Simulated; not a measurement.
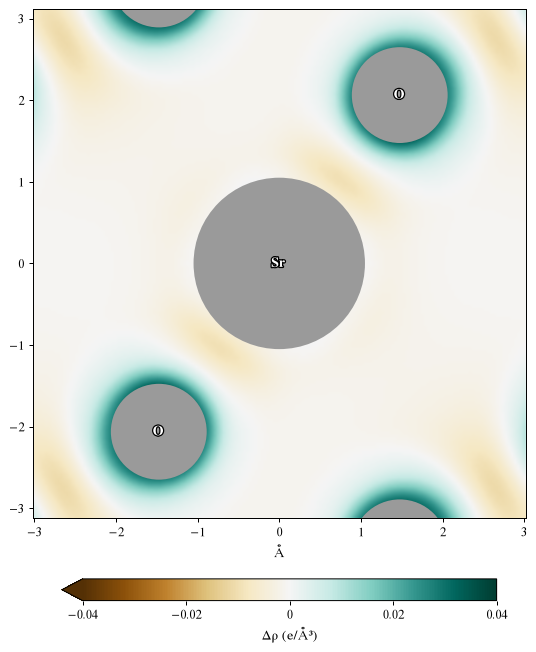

SrBi2O6: difference of two self-consistent densities at the same geometry, ρ(r2SCAN) − ρ(PBEsol), on the (11̄0) plane of the conventional cell. Grey discs cover the cores, where the PAW densities can't be compared. Cores are masked to 1.0 Å (Sr), 0.9 Å (Bi) and 0.6 Å (O).

Space group P-31m. Spin-orbit coupling, left out here, splits and shifts the levels of such heavy elements, by tenths of an eV up to several eV.

Both runs: unnamed code, scalar-relativistic, plane waves and PAW, same cutoff, k-points and PAW files (made with PBE).

**How does the change of level move the electrons?**

Against PBEsol, and outside the masked cores, the largest gain lies at the edge of the masked core of O, and the largest loss lies at the edge of the masked core of Bi.
Bader charges are Sr +1.67, Bi +2.42 and O −1.08 e with PBEsol and Sr +1.71, Bi +2.57 and O −1.14 e with r2SCAN.
At this volume the pressure is 1 GPa with PBEsol and 0 GPa with r2SCAN.
The gap on the mesh is 1.41 eV with PBEsol and 1.84 eV with r2SCAN.

Cost: of two timed runs behind this (inputs of 9 atoms), the shorter needed 58 s of wall time and the longer 64 s, on 2 threads of Intel Xeon Platinum 8259CL (Skylake/Cascade Lake). The hosts were shared, and the program was a development build.
